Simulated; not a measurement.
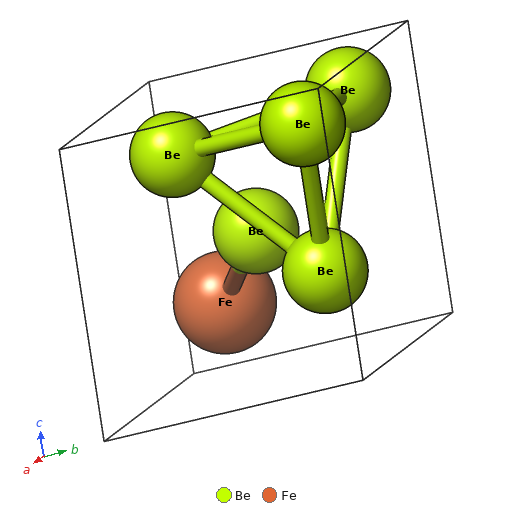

System: Be₅Fe, space group F-43m (No. 216). The picture shows the cell.

Starting cell:
```xyz
6
Lattice="0.0000 2.9193 2.9193 2.9193 0.0000 2.9193 2.9193 2.9193 0.0000" Properties=species:S:1:pos:R:3 pbc="T T T"
Be    5.1132    5.1132    5.1132
Be    3.6447    3.6447    5.1132
Be    3.6447    5.1132    3.6447
Be    5.1132    3.6447    3.6447
Be    2.9193    2.9193    2.9193
Fe    1.4597    1.4597    1.4597
```

One of the inputs:
```
crystal:
  lattice:
    - [0.0, 2.9193054303, 2.9193054303]
    - [2.9193054303, 0.0, 2.9193054303]
    - [2.9193054303, 2.9193054303, 0.0]
  atoms:
    - { symbol: Be, position: [0.8757557125, 0.8757557125, 0.8757557125] }
    - { symbol: Be, position: [0.8757557125, 0.8757557125, 0.3727328625] }
    - { symbol: Be, position: [0.8757557125, 0.3727328625, 0.8757557125] }
    - { symbol: Be, position: [0.3727328625, 0.8757557125, 0.8757557125] }
    - { symbol: Be, position: [0.5, 0.5, 0.5] }
    - { symbol: Fe, position: [0.25, 0.25, 0.25], spin: 5.0 }
basis:
  ecutwfc: 420
kpoints:
  mp_grid: { grid: [10, 10, 10] }
hamiltonian:
  xc: pbe
scf:
  occupations: { method: gaussian, width: 0.1 }
  lower_state_search: "off"
output:
  forces: true
  stress: true
  eigenvalues: true
  populations: true
  write_density: true
  write_potential: true
  elf: true
  volumetric_format: npy
magnetization:
  spin_polarized: true
```

Command:
```bash
dft run input.yaml --threads 1 --pin off --max-ram 2560MiB --backend cpu --events-out ev --progress --plain --runs-dir out
```

How it was computed, with an electronic-structure code: several magnetic starts of one crystal ranked at fixed atoms, signs over the magnetic atoms (u up, d down); plane-wave DFT of a periodic cell. Level: PBE.

```
                setting        value
            cell charge          0 e
exact exchange fraction            0
             potentials  PAW default
            wave cutoff       420 eV
                 k mesh     10x10x10
        occupation rule     Gaussian
       occupation width       0.1 eV
```

Describe the result: the energy above the lowest of each magnetic start. The cases: non-magnetic; ferromagnetic; parallel large; parallel small.

Among these starts the lowest are ferromagnetic, parallel large and parallel small, which are equal within what the calculation resolves; non-magnetic is 16.4 meV/atom higher.

```
magnetic start  energy above the lowest (meV/atom)  largest site moment (μB)    final order
  non-magnetic                                16.4                     0.000   non-magnetic
 ferromagnetic                                 0.0                     1.353  ferromagnetic
parallel large                                 0.0                     1.353  ferromagnetic
parallel small                                 0.0                     1.353  ferromagnetic
```

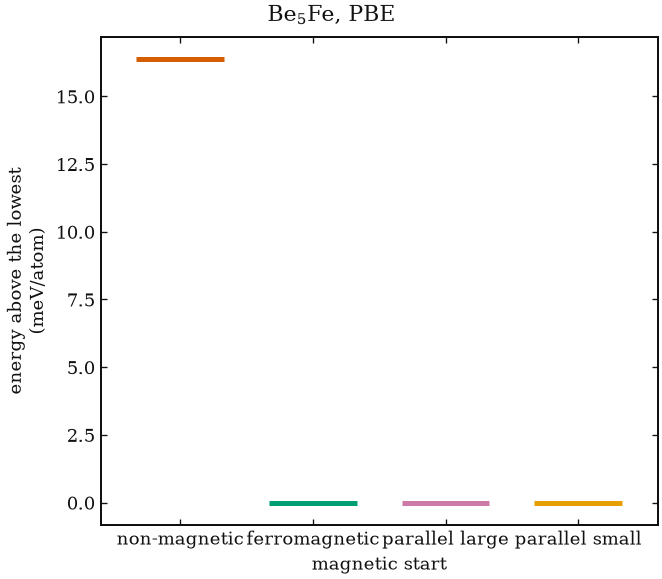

Run times: 4 timed runs behind this (PBE single point; inputs of 6 atoms) took 5.3 to 21 s of wall time each, on one thread of Arm Neoverse V2. The hosts were shared with other jobs. The program was a development build.
